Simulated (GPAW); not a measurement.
System: WS₂, space group P6_3/mmc, 6 atoms in the cell.

```cif
data_structure
_symmetry_space_group_name_H-M 'P 1'
_symmetry_Int_Tables_number 1
_cell_length_a 3.1800
_cell_length_b 3.1800
_cell_length_c 12.5000
_cell_angle_alpha 90.000
_cell_angle_beta 90.000
_cell_angle_gamma 120.000
_cell_volume 109.47
loop_
_atom_site_label
_atom_site_type_symbol
_atom_site_fract_x
_atom_site_fract_y
_atom_site_fract_z
_atom_site_occupancy
W1 W 0.66667 0.33333 0.75000 1
W2 W 0.33333 0.66667 0.25000 1
S1 S 0.66667 0.33333 0.37500 1
S2 S 0.33333 0.66667 0.87500 1
S3 S 0.33333 0.66667 0.62500 1
S4 S 0.66667 0.33333 0.12500 1
```

Level of theory: r2SCAN, GPAW PAW data sets (gpaw-data 1.2.1), spin-orbit coupling, no magnetisation, 6×6×2 k mesh, 600 eV cutoff, Fermi-Dirac smearing of 0.05 eV; code GPAW.

Predict the main features of the band structure. The path is Γ–M–K–Γ|A–L–H–A|L–M|K–H.

The material is gapped. The gap along this path is 1.11 eV and indirect, from the valence-band top at Γ to the conduction-band bottom between K and Γ; the smallest direct gap is 1.64 eV, at K. At K the lowest conduction band lies only 0.07 eV higher. The top valence band spans 1.8 eV and the lowest conduction band 1.2 eV. The direct gaps are 2.29 eV at Γ, 3.77 eV at L and 1.64 eV at K.

The k mesh is coarse. Spin-orbit coupling was added after a scalar SCF, so levels and gaps hold it while energy, forces, pressure and moments don't. This program's spin-orbit splittings come out too wide for heavy elements. The PAW data sets were made with another functional. LDA, GGA and most meta-GGA functionals understate gaps.

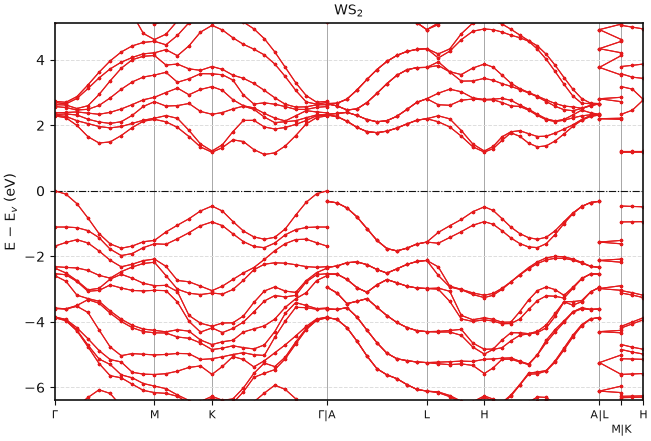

Band structure. Energies are counted from the top of the valence band.

Time and hardware: the r2SCAN band structure behind this (6 atoms in its input) needed 7.2 min (wall time) on one thread of Arm Neoverse V2. The host was shared with other jobs.
